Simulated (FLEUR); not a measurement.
**Energy of PtTe along an even scaling of the cell**

System: PtTe (R-3m, 4 atoms in the cell).
Method: Kohn-Sham DFT of a periodic cell, LDA, all-electron, no spin polarisation (FLEUR MaX-R8.1 (later development tree)).

The 5 runs differ only in the geometry, by an even scaling of the cell at fixed fractional positions. The structure derives from an entry of the Crystallography Open Database.

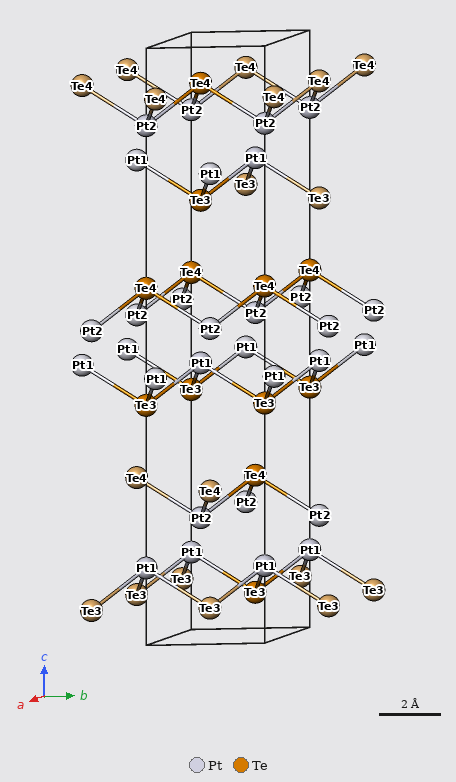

Figure 1. The structure of run 3 (ball-and-stick view of the cell 3 times as large as that of the calculation, set on its symmetry axes, seen slightly off an axis; neighbours outside the cell are drawn fainter; atoms are numbered from 1 in the order of the input). An atom can appear more than once, as a periodic image.

### Input of run 3
```
<?xml version="1.0" encoding="UTF-8" standalone="no"?>
<fleurInput fleurInputVersion="0.39">
   <comment>
      TePt                                                                                                
   </comment>
   <calculationSetup>
      <cutoffs Kmax="4.95" Gmax="15.3" GmaxXC="15.3" numbands="0"/>
      <scfLoop itmax="60" minDistance="0.00001" maxIterBroyd="15" imix="Anderson" alpha="0.05" precondParam="0.0" spinf="2.0" sdNocoIR="T"/>
      <coreElectrons ctail="T" frcor="F" kcrel="0" coretail_lmax="0"/>
      <xcFunctional name="vwn" relativisticCorrections="F"/>
      <magnetism jspins="1"/>
      <soc l_soc="F" theta="0.0" phi="0.0" spav="F"/>
      <expertModes spex="0" secvar="F"/>
      <geometryOptimization l_f="F" forcealpha="1.0" forcemix="BFGS" epsdisp="0.00001" epsforce="0.00001"/>
      <ldaU l_linMix="F" mixParam="0.05" spinf="1.0"/>
   </calculationSetup>
   <cell>
      <bzIntegration valenceElectrons="80.0" mode="hist" fermiSmearingEnergy="0.00183747">
         <kPointListSelection listName="default-1"/>
         <!-- k-points included here -->
         <xi:include xmlns:xi="http://www.w3.org/2001/XInclude" href="kpts.xml"> </xi:include>
      </bzIntegration>
      <!-- symmetry operations included here -->
      <xi:include xmlns:xi="http://www.w3.org/2001/XInclude" href="sym.xml"> </xi:include>
      <bulkLattice scale="1.0000000000">
         <bravaisMatrix>
            <row-1>    3.7446172763025602     2.1619557925258204    12.5875289817235796</row-1>
            <row-2>   -3.7446172763025602     2.1619557925258204    12.5875289817235796</row-2>
            <row-3>    0.0000000000000000    -4.3239115850516407    12.5875289817235796</row-3>
         </bravaisMatrix>
      </bulkLattice>
   </cell>
   <atomSpecies>
      <species name="Platinum (Pt)" element="Pt" atomicNumber="78">
         <mtSphere radius="2.31" gridPoints="787" logIncrement="0.017"/>
         <atomicCutoffs lmax="10" lnonsphr="10"/>
         <electronConfig flipSpins="F">
            <coreConfig>(1s1/2) (2s1/2) (2p1/2) (2p3/2) (3s1/2) (3p1/2) (3p3/2) (4s1/2) (3d3/2) (3d5/2) (4p1/2) (4p3/2) (4d3/2) (4d5/2) (4f5/2) (4f7/2)</coreConfig>
            <valenceConfig>(5s1/2) (5p1/2) (5p3/2) (6s1/2) (5d3/2) (5d5/2)</valenceConfig>
            <stateOccupation state="(6s1/2)" spinUp="0.500000" spinDown="0.500000"/>
            <stateOccupation state="(5d3/2)" spinUp="1.800000" spinDown="1.800000"/>
            <stateOccupation state="(5d5/2)" spinUp="2.700000" spinDown="2.700000"/>
         </electronConfig>
         <energyParameters s="6" p="6" d="5" f="5"/>
         <lo type="SCLO" l="0" n="5" eDeriv="0"/>
         <lo type="SCLO" l="1" n="5" eDeriv="0"/>
         <lo type="SCLO" l="1" n="5" eDeriv="1"/>
         <lo type="SCLO" l="2" n="5" eDeriv="2"/>
         <lo type="SCLO" l="3" n="5" eDeriv="2"/>
      </species>
      <species name="Tellurium (Te)" element="Te" atomicNumber="52">
         <mtSphere radius="1.98" gridPoints="675" logIncrement="0.019"/>
         <atomicCutoffs lmax="8" lnonsphr="8"/>
         <electronConfig flipSpins="F">
            <coreConfig>(1s1/2) (2s1/2) (2p1/2) (2p3/2) (3s1/2) (3p1/2) (3p3/2) (4s1/2) (3d3/2) (3d5/2)</coreConfig>
            <valenceConfig>(4p1/2) (4p3/2) (5s1/2) (4d3/2) (4d5/2) (5p1/2) (5p3/2)</valenceConfig>
            <stateOccupation state="(5p1/2)" spinUp="0.666667" spinDown="0.666667"/>
            <stateOccupation state="(5p3/2)" spinUp="1.333333" spinDown="1.333333"/>
         </electronConfig>
         <energyParameters s="5" p="5" d="5" f="4"/>
         <lo type="SCLO" l="1" n="4" eDeriv="0"/>
         <lo type="SCLO" l="1" n="4" eDeriv="1"/>
         <lo type="SCLO" l="2" n="4" eDeriv="0"/>
         <lo type="SCLO" l="2" n="4" eDeriv="1"/>
         <lo type="SCLO" l="0" n="5" eDeriv="2"/>
         <lo type="SCLO" l="3" n="4" eDeriv="2"/>
      </species>
   </atomSpecies>
   <atomGroups>
      <atomGroup species="Platinum (Pt)">
         <relPos label="                   1">.1296666667 .1296666667 .1296666667</relPos>
         <relPos label="                   2">-.1296666667 -.1296666667 -.1296666667</relPos>
         <force calculate="T" relaxXYZ="TTT"/>
      </atomGroup>
      <atomGroup species="Tellurium (Te)">
         <relPos label="                   3">.4020000000 .4020000000 .4020000000</relPos>
         <relPos label="                   4">-.4020000000 -.4020000000 -.4020000000</relPos>
         <force calculate="T" relaxXYZ="TTT"/>
      </atomGroup>
   </atomGroups>
   <output dos="F" band="F" slice="F">
      <checks vchk="F" cdinf="F"/>
      <bandDOS minEnergy="-.5*Htr" maxEnergy="0.5*Htr" sigma="0.015" storeEVData="T"/>
      <vacuumDOS vacdos="F" integ="F" star="F" nstars="0" locx1="0.0" locy1="0.0" locx2="0.0" locy2="0.0" nstm="0" tworkf="0.0"/>
      <unfoldingBand unfoldBand="F" supercellX="1" supercellY="1" supercellZ="1"/>
      <plotting iplot="0" polar="F">
         <plot TwoD="T" vec1="  1.0  0.0  0.0" vec2="  0.0  1.0  0.0" vec3="  0.0  0.0  1.0" zero="  0.0  0.0  0.0" file="plot"/>
      </plotting>
      <chargeDensitySlicing numkpt="0" minEigenval="0.0" maxEigenval="0.0" nnne="0" pallst="F"/>
      <specialOutput eonly="F"/>
      <moessbauerParams electricFieldGradient="T" isomerShift="T" coreHyperfine="T" valenceHyperfine="T"/>
      <magneticCircularDichroism mcd="F" energyLo="-10.0" energyUp="0.0"/>
   </output>
  <!-- We include the file relax.xml here to enable relaxations (see documentation) -->
  <xi:include xmlns:xi="http://www.w3.org/2001/XInclude" href="relax.xml"> <xi:fallback/> </xi:include>
</fleurInput>
```

Command:
```bash
inpgen -f crystal.txt -profile fastHighL; fleur_MPI
```

Run 4 has the same physical settings and fractional positions; its lattice vectors (Å) are:
```
   2.007642    1.159113    6.748689
  -2.007642    1.159113    6.748689
   0.000000   -2.318226    6.748689
```

### Results, with one run withheld

| run | volume per atom (Å³) | free energy per atom, from the lowest run given (meV) |
| --- | --- | --- |
| 1 | 21.292 | 12.75 |
| 2 | 21.745 | 0.00 |
| 3 | 22.651 | 0.83 |
| 4 | 23.557 | ? |
| 5 | 24.010 | 53.57 |

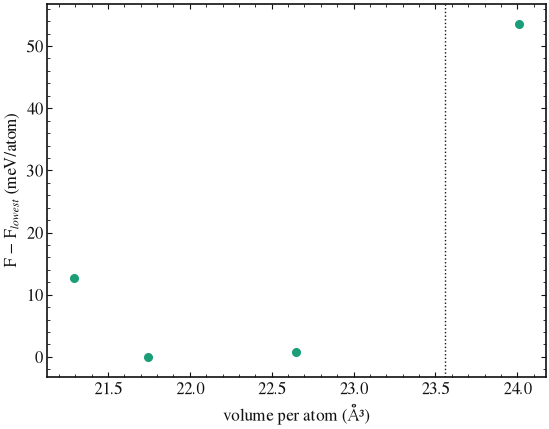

Figure 2. Free energy per atom of the runs given; the dotted line marks run 4.

Fit the runs given and predict run 4.

A quadratic polynomial in V^(−2/3) (the Birch–Murnaghan form), fitted to the 4 runs given, misses them by at most 0.19 meV per atom. With x = V^(−2/3) − 0.12590 Å⁻², it reads F = −2.6738 − 2120.4 x + 1.3353e+06 x² (meV per atom). At run 4 it gives 29.93 meV per atom, and the run itself gives 30.22. The fit has its minimum at 22.175 Å³ per atom, where V d²F/dV² gives 138 GPa. Cell shape and fractional positions are held, so this is the stiffness under even scaling; the relaxed bulk modulus wasn't computed and can be far lower in a crystal of layers, chains or molecules like this one.

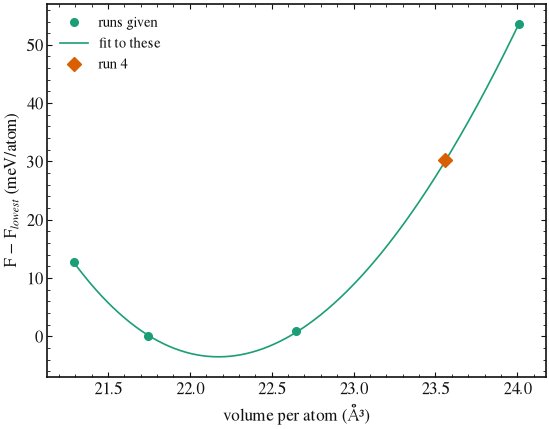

Figure 3. The fit and the withheld run.

### Output (run 4)
```
Welcome to FLEUR        (www.flapw.de)
      MaX-Release 8.1          (www.max-centre.eu)

 ========== k-point set info ==========
 Selected k-point list: default-1
 k-point list type: mesh
 8 x 8 x 8
 Number of k points: 65

 ------------Calculation Setup---------------------------
 Number of MPI-tasks      :            1
 Number of PE/node        :            1
 Number of OMP-threads    :            1
 Most efficient MPI parallelization for:
           1           5          13          65
 Additional eigenvalue parallelization possible
 Number of basis functions:         1483
 Approximate size of matrices (H+S) per k-point:         0.033 GB
 --------------------------------------------------------

 Iteration:     1   Distance:      11.99691815 me/bohr^3

 Iteration:     2   Distance:      10.72138367 me/bohr^3

 Iteration:     3   Distance:       5.51363727 me/bohr^3

 Iteration:     4   Distance:       2.52083051 me/bohr^3

 Iteration:     5   Distance:       1.83940141 me/bohr^3

 Iteration:     6   Distance:       0.90243332 me/bohr^3

 Iteration:     7   Distance:       0.16805601 me/bohr^3

 Iteration:     8   Distance:       0.14746116 me/bohr^3

 Iteration:     9   Distance:       0.03483679 me/bohr^3

 Iteration:    10   Distance:       0.01317792 me/bohr^3

 Iteration:    11   Distance:       0.00564139 me/bohr^3

 Iteration:    12   Distance:       0.00133268 me/bohr^3

 Iteration:    13   Distance:       0.00165153 me/bohr^3

 Iteration:    14   Distance:       0.00012211 me/bohr^3

 Iteration:    15   Distance:       0.00002759 me/bohr^3

 Iteration:    16   Distance:       0.00002559 me/bohr^3

 Iteration:    17   Distance:       0.00000995 me/bohr^3

 ********************************************************************
 Run finished successfully
 Stop message:
   all done
 ********************************************************************
```

Notes: Spin–orbit coupling is left out, which matters for Pt.

Cost: 5 timed runs behind this (LDA equation of state; inputs of 4 atoms) needed 22 to 24 min of wall time each (median 23 min), on one thread of Arm Neoverse V1. The hosts were shared, so the times are rough.
